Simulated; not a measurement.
**Energy of AlGaP2 along an even scaling of the cell**

System: AlGaP2 (4 atoms in the cell).
Method: DFT PBEsol, scalar-relativistic, plane waves, PAW, PAW set soft_1, no spin polarisation.

The 5 runs differ only in the geometry, by an even scaling of the cell at fixed fractional positions. The structure derives from a Materials Project entry.

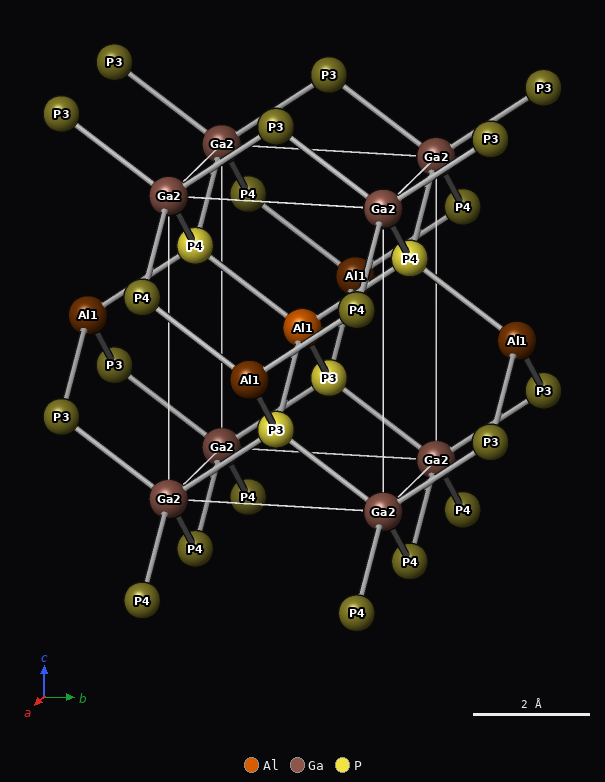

Figure 1. The structure of run 3 (ball-and-stick view of the cell of the calculation, seen slightly off an axis; neighbours outside the cell are drawn fainter; atoms are numbered from 1 in the order of the input).

### Input of run 3
```yaml
crystal:
  lattice:
    - [3.8271548734, 0.0, 0.0]
    - [0.0, 3.8271548734, 0.0]
    - [0.0, 0.0, 5.4071469055]
  atoms:
    - { symbol: Al, position: [0.5, 0.5, 0.5] }
    - { symbol: Ga, position: [0.0, 0.0, 0.0] }
    - { symbol: P, position: [0.0, 0.5, 0.2497167089] }
    - { symbol: P, position: [0.5, 0.0, 0.7502832911] }
basis:
  ecutwfc: 420
kpoints:
  mp_grid: { grid: [8, 8, 6] }
hamiltonian:
  xc: pbesol
  pseudopotentials: { kind: paw, paw: { folder: soft_1 } }
scf:
  occupations: { method: gaussian, width: 0.05 }
output:
  forces: true
  stress: true
  eigenvalues: true
```

Command:
```bash
dft run input.yaml --threads 1 --pin off --max-ram 2048MiB --backend cpu --events-out ev --progress --plain --runs-dir out
```

Run 4 differs from it as follows:
```diff
-    - [3.8271548734, 0.0, 0.0]
-    - [0.0, 3.8271548734, 0.0]
-    - [0.0, 0.0, 5.4071469055]
+    - [3.891217363, 0.0, 0.0]
+    - [0.0, 3.891217363, 0.0]
+    - [0.0, 0.0, 5.4976567761]
```

### Results, with one run withheld

| run | volume per atom (Å³) | free energy per atom, from the lowest run given (meV) | pressure (GPa) | gap on the mesh (eV) |
| --- | --- | --- | --- | --- |
| 1 | 18.816 | 29.80 | 7.67 | 1.31 |
| 2 | 19.301 | 10.97 | 4.84 | 1.37 |
| 3 | 19.800 | 0.00 | 2.27 | 1.42 |
| 4 | 20.811 | ? | ? | ? |
| 5 | 21.335 | 9.47 | −3.84 | 1.52 |

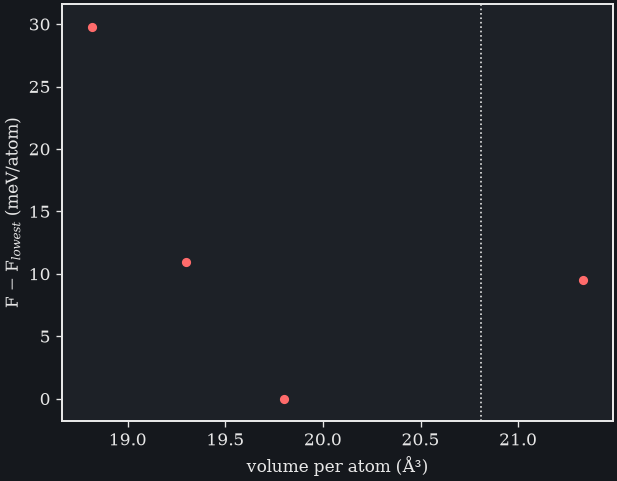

Figure 2. Free energy per atom of the runs given; the dotted line marks run 4.

What should run 4 give?

A quadratic polynomial in V^(−2/3) (the Birch–Murnaghan form), fitted to the 4 runs given, misses them by at most 0.02 meV per atom. With x = V^(−2/3) − 0.13674 Å⁻², it reads F = 0.3264 + 3237.5 x + 6.8145e+05 x² (meV per atom). At run 4 it gives −0.24 meV per atom, and the run itself gives −0.18. The slope of the fit gives a pressure −dF/dV of −2.03 GPa there, and the run prints −2.02 GPa. The fit has its minimum at 20.304 Å³ per atom, where V d²F/dV² gives 86.3 GPa. Cell shape and fractional positions are held, so this is the stiffness under even scaling; the relaxed bulk modulus wasn't computed. The gap on the mesh lies between 1.31 eV (run 1) and 1.53 eV (run 4); run 4 has 1.53 eV. These are gaps of this functional on this mesh, which can miss the band edges; they aren't the measured gap.

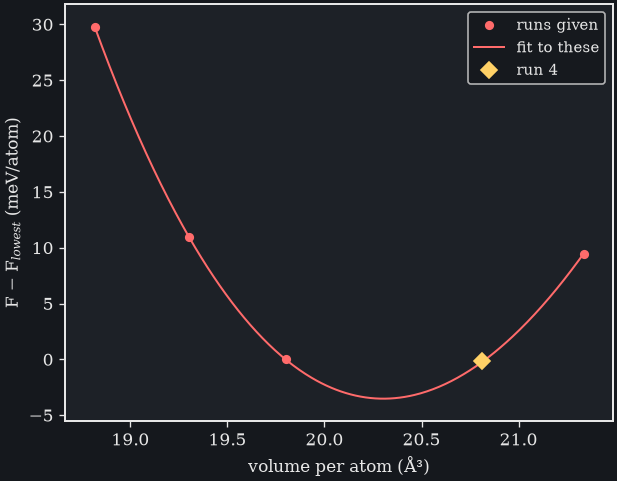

Figure 3. The fit and the withheld run.

### Output, shortened to warnings, some set-up lines, iterations and results (run 4)
```
Warning: [file] the record states the generating functional pbe (its physics header spells it `PBE`), which answers neither for hamiltonian.xc's functional nor for the pbesol family's — results may be inconsistent (PPs are generated against a specific XC)
Warning: [file] the record states the generating functional pbe (its physics header spells it `PBE`), which answers neither for hamiltonian.xc's functional nor for the pbesol family's — results may be inconsistent (PPs are generated against a specific XC)
Warning: [file] the record states the generating functional pbe (its physics header spells it `PBE`), which answers neither for hamiltonian.xc's functional nor for the pbesol family's — results may be inconsistent (PPs are generated against a specific XC)
Basis set: ecut = 420 eV, 1659 PW (Γ), exchange–correlation on 54×54×80 points (8 copies of the dense FFT grid, shifted against one another)
Symmetry: 8 space group operations
k-points: 60 of 384 (time reversal used)
Initial density: superposition of atomic densities (chi_scale 0.1, normalization cell, long waves kept (reshape's long-wave potential 0.01 eV rms))
[...]
SCF iter   1: F=—  HF=-5750.217890 eV  |F-HF|=—  |Δ(HF+E_count)|=         —  Δρ=4.48e-2  dr2=1.55e0  ethr=3.10e-3  ⟨swp⟩=7.2  Hψ=6513  notcnv=0
SCF iter   2: F=—  HF=-5749.811174 eV  |F-HF|=—  |Δ(HF+E_count)|=   4.07e-1  Δρ=1.95e-2  dr2=1.89e-1  ethr=3.10e-3  ⟨swp⟩=2.7  Hψ=2166  notcnv=0
SCF iter   3: F=—  HF=-5749.775476 eV  |F-HF|=—  |Δ(HF+E_count)|=   3.57e-2  Δρ=5.34e-3  dr2=2.36e-2  ethr=7.28e-4  ⟨swp⟩=2.7  Hψ=1887  notcnv=0
SCF iter   4: F=—  HF=-5749.769789 eV  |F-HF|=—  |Δ(HF+E_count)|=   5.69e-3  Δρ=1.96e-3  dr2=4.56e-3  ethr=9.10e-5  ⟨swp⟩=2.2  Hψ=2050  notcnv=0
SCF iter   5: F=—  HF=-5749.768072 eV  |F-HF|=—  |Δ(HF+E_count)|=   1.72e-3  Δρ=4.55e-4  dr2=1.23e-4  ethr=1.75e-5  ⟨swp⟩=2.0  Hψ=1972  notcnv=0
SCF iter   6: F=—  HF=-5749.768059 eV  |F-HF|=—  |Δ(HF+E_count)|=   1.28e-5  Δρ=1.20e-4  dr2=1.84e-5  ethr=4.74e-7  ⟨swp⟩=2.8  Hψ=2042  notcnv=0
SCF iter   7: F=—  HF=-5749.768025 eV  |F-HF|=—  |Δ(HF+E_count)|=   3.45e-5  Δρ=3.00e-5  dr2=3.67e-7  ethr=7.07e-8  ⟨swp⟩=2.5  Hψ=1710  notcnv=0
SCF iter   8: F=-5749.768025 eV  HF=-5749.768025 eV  |F-HF|=1.11e-8  |Δ(HF+E_count)|=   2.87e-7  Δρ=6.58e-6  dr2=2.40e-8  ethr=3.85e-10  ⟨swp⟩=7.2  Hψ=5492  notcnv=0
SCF 1 converged in 8 iterations: F = -5749.768025 eV  dr2 = 2.40e-8
SCF converged after 8 iterations
Free energy (F): -5749.768025 eV
Harris-Foulkes:  -5749.768025 eV  (|F-HF|=1.11e-8)
Internal energy: -5749.768025 eV  (E = F + TS)
E sigma→0 (E₀):  -5749.768025 eV
Fermi energy:    6.460709 eV
--- Per-component energies (eV) ---
  E_band       = -70.185216
  E_kinetic    = 270.909205
  E_local      = -2072.991144  (includes V_loc(G=0)·N_el)
  E_nonlocal   = -16.602688
  E_hartree    = 1191.109416
  E_xc         = -244.007396
  E_vxc        = -206.828012  (∫ρ·V_xc dr)
  E_paw        = -3495.821033  (= ΣΔE_a)
  E_vpaw       = -426.883133  (= ΣTr[D̂ρ^β])
  E_aug_tail   = -0.000217  (compensation charges beyond the density's cutoff)
  E_ewald      = -1383.338476
  E_core_change = 0.974310  (= ΣΔE_core)
  E_smearing   = -0.000000  (= −TS)
  E_closure    = -0.000000  (closes the sum)
  Σ components = -5749.768025   (vs F -5749.768025, Δ=0.00e0)
--- Forces (eV/Å), atoms counted from 1 ---
  atom   1  Al    -0.00000000     0.00000000     0.00000000
  atom   2  Ga    -0.00000000     0.00000000     0.00000000
  atom   3  P      0.00000000     0.00000000     0.00858235
  atom   4  P      0.00000000     0.00000000    -0.00858235
  max |Σ_I F_I| component: 5.20e-17 eV/Å
--- Stress (GPa, compression-positive) ---
       -2.021593       0.000000      -0.000000
        0.000000      -2.021593       0.000000
       -0.000000       0.000000      -2.018213
  P = ⅓ Tr σ = -2.0205 GPa (-20.205 kbar)
```

Warnings of the run: the PAW datasets were made with another functional.

Run times: 5 timed runs behind this (PBEsol single point; inputs of 4 atoms) took 16 to 20 s of wall time each (median 18 s), on one thread of Arm Neoverse N1. The hosts were shared with other jobs. The program was a development build.
